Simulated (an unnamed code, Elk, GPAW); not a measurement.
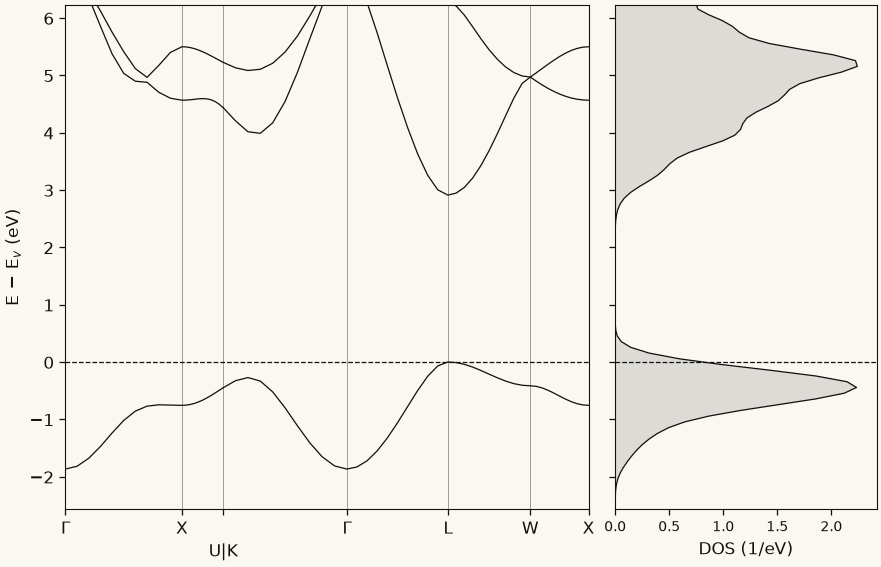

Band structure and density of states. Energies are counted from the top of the valence band. The DOS curve is built from the levels of the k mesh with Gaussians 0.55 eV wide, which also blur the band edges; ripples of that width can come from the mesh.

Which system does the plot belong to?
A. zincblende BP, space group F-43m, 2 atoms in the primitive cell (cubic a = 4.538 Å); PBE
B. bcc Ti, space group Im-3m, 1 atom in the primitive cell (cubic a = 3.282 Å); PBEsol
C. rocksalt RbH, space group Fm-3m, 2 atoms in the primitive cell, relaxed with r2SCAN (cubic a = 6.004 Å); PBE
D. CsCl-type LiO, space group Pm-3m, 2 atoms in the cell (cubic a = 2.538 Å); HSE03

Answer. C. A semiconductor. The gap along this path is 2.91 eV and direct: both edges lie at L. The top valence level at L is a single band, not degenerate (spin aside). The direct gaps are 2.91 eV at L, 5.38 eV at W and 5.32 eV at X. A face-centred cubic lattice: the path Γ–X–U|K–Γ–L–W–X runs through the special points of its Brillouin zone.

Computed with the unnamed code: PBE, unnamed-code PAW set, no spin polarisation, no spin-orbit coupling, 8×8×8 k mesh, 420 eV cutoff, Fermi-Dirac smearing of 0.02 eV.

LDA, GGA and most meta-GGA functionals understate gaps.

Run times: PBE band structure in the unnamed code, 0.94 s on 2 threads. Each time covers all that its run computed. The hosts were shared, so the times are rough. The unnamed code was a development build.
